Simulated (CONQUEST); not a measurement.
## A series of single points on TiPbO3

System: TiPbO3 (Pm-3m, 5 atoms in the cell).
Method: Kohn-Sham DFT of a periodic cell, PBEsol, PseudoDojo NC PBEsol, no spin polarisation (CONQUEST 1.3).

The 7 runs differ only in the geometry, by an even scaling of the cell at fixed fractional positions. The structure derives from a Materials Project entry.

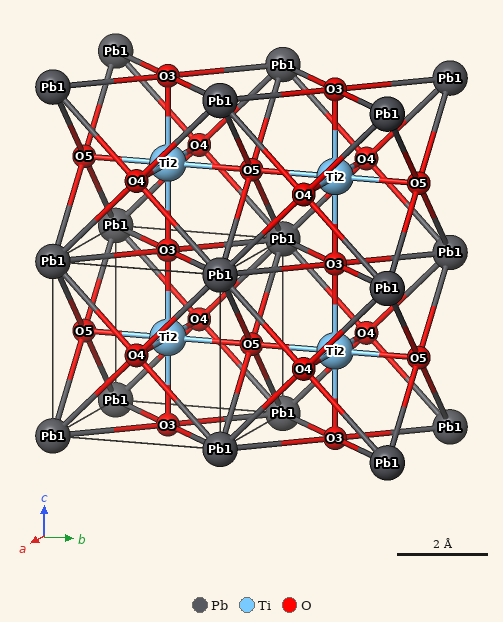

Figure 1. The structure of run 4 (ball-and-stick view of the cell of the calculation, repeated 1 × 2 × 2, seen slightly off an axis; atoms are numbered from 1 in the order of the input).

**Input of run 4**
```
IO.Title TiPbO3
IO.Coordinates coords.dat
IO.FractionalAtomicCoords T
IO.Iprint 2
IO.Iprint_init 1
General.NumberOfSpecies 3
General.PseudopotentialType hamann
AtomMove.TypeOfRun static
AtomMove.FullStress T
Grid.PointsAlongX 48
Grid.PointsAlongY 48
Grid.PointsAlongZ 48
DM.SolutionMethod diagon
Diag.MPMesh T
Diag.GammaCentred T
Diag.MPMeshX 7
Diag.MPMeshY 7
Diag.MPMeshZ 7
Diag.kT 0.00183747
minE.SCTolerance 1e-6
SC.MaxIters 100
IO.AtomChargeOutput T
%block ChemicalSpeciesLabel
1 207.200 Pb
2 47.880 Ti
3 16.000 O
%endblock
```

Command:
```bash
OMP_NUM_THREADS=1 Conquest
```

Lattice vectors (Å) and fractional positions of run 4:
```
   3.969049    0.000000    0.000000
   0.000000    3.969049    0.000000
   0.000000    0.000000    3.969049
Pb  0.000000  0.000000  0.000000
Ti  0.500000  0.500000  0.500000
O   0.500000  0.500000  0.000000
O   0.000000  0.500000  0.500000
O   0.500000  0.000000  0.500000
```

Run 2 has the same physical settings and fractional positions; its lattice vectors (Å) are:
```
   3.915407    0.000000    0.000000
   0.000000    3.915407    0.000000
   0.000000    0.000000    3.915407
```

**Results, with one run withheld**

| run | volume per atom (Å³) | free energy per atom, from the lowest run given (meV) | pressure (GPa) | gap on the mesh (eV) |
| --- | --- | --- | --- | --- |
| 1 | 11.755 | 6.93 | 6.16 | 1.67 |
| 2 | 12.005 | ? | ? | ? |
| 3 | 12.255 | 0.00 | −2.08 | 1.72 |
| 4 | 12.505 | 6.42 | −5.93 | 1.73 |
| 5 | 12.755 | 17.48 | −8.34 | 1.75 |
| 6 | 13.005 | 32.83 | −11.60 | 1.76 |
| 7 | 13.255 | 53.01 | −14.78 | 1.75 |

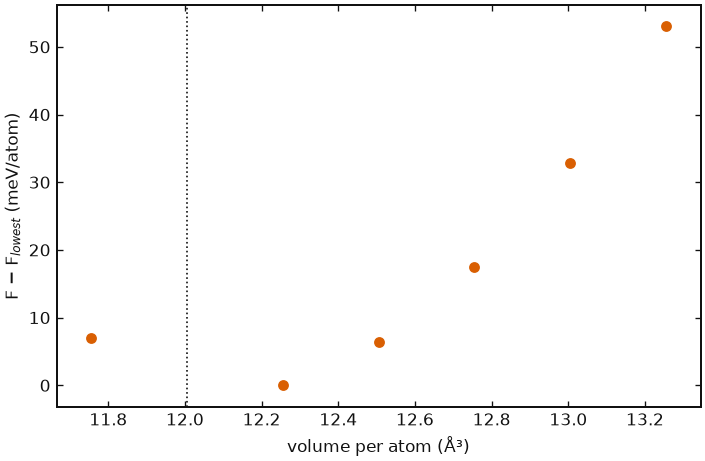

Figure 2. Free energy per atom of the runs given; the dotted line marks run 2.

Fit the runs given and predict run 2.

A cubic polynomial in V^(−2/3) (the Birch–Murnaghan form), fitted to the 6 runs given, misses them by at most 0.29 meV per atom. With x = V^(−2/3) − 0.18495 Å⁻², it reads F = 8.708 − 4107 x + 4.4595e+05 x² + 1.5791e+06 x³ (meV per atom). At run 2 it gives 0.18 meV per atom, and the run itself gives 0.45. The slope of the fit gives a pressure −dF/dV of 2.05 GPa there, and the run prints 2.37 GPa. The two needn't agree exactly: the fit is approximate, and the printed stress carries an error of its own. The fit has its minimum at 12.127 Å³ per atom, where V d²F/dV² gives 197 GPa: the bulk modulus at this level, since symmetry fixes the shape and the positions. The gap on the mesh lies between 1.67 eV (run 1) and 1.76 eV (run 6); run 2 has 1.70 eV. These are gaps of this functional on this mesh, which can miss the band edges; they aren't the measured gap.

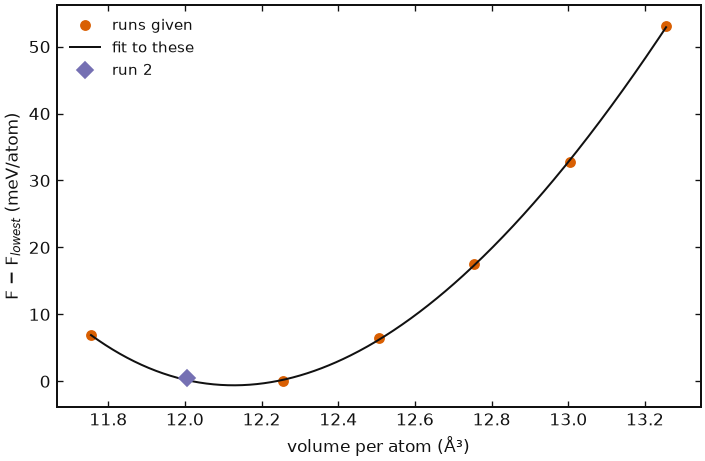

Figure 3. The fit and the withheld run.

**Some lines of the output (run 2)**
```
[...]
          DFT Total Energy                 :      -178.718066956647732 Ha
          Free Energy (E-TS)               :      -179.398035567374620 Ha
          DFT Total Energy                 :      -177.264874262954606 Ha
          Free Energy (E-TS)               :      -179.211957470566176 Ha
          DFT Total Energy                 :      -179.094031615006060 Ha
          DFT Total Energy                 :      -179.151002394610060 Ha
          DFT Total Energy                 :      -179.172732338266599 Ha
          DFT Total Energy                 :      -179.175497852201147 Ha
          DFT Total Energy                 :      -179.175524083121843 Ha
          DFT Total Energy                 :      -179.175552146341033 Ha
          DFT Total Energy                 :      -179.175552137930453 Ha
          DFT Total Energy                 :      -179.175552178398135 Ha
      |* DFT total energy        =      -179.175552178398135 Ha
    force: Average pressure:      2.36910834 GPa
```

Notes: Spin–orbit coupling is left out, which matters for Pb. With a small basis of atomic orbitals these values can differ much from converged plane-wave results.

Run times: 7 timed runs behind this (PBEsol equation of state) took 2.4 to 2.8 min of wall time each (median 2.5 min), on one thread of Intel Xeon 6975P-C (Granite Rapids). The hosts were shared, so the times are rough.
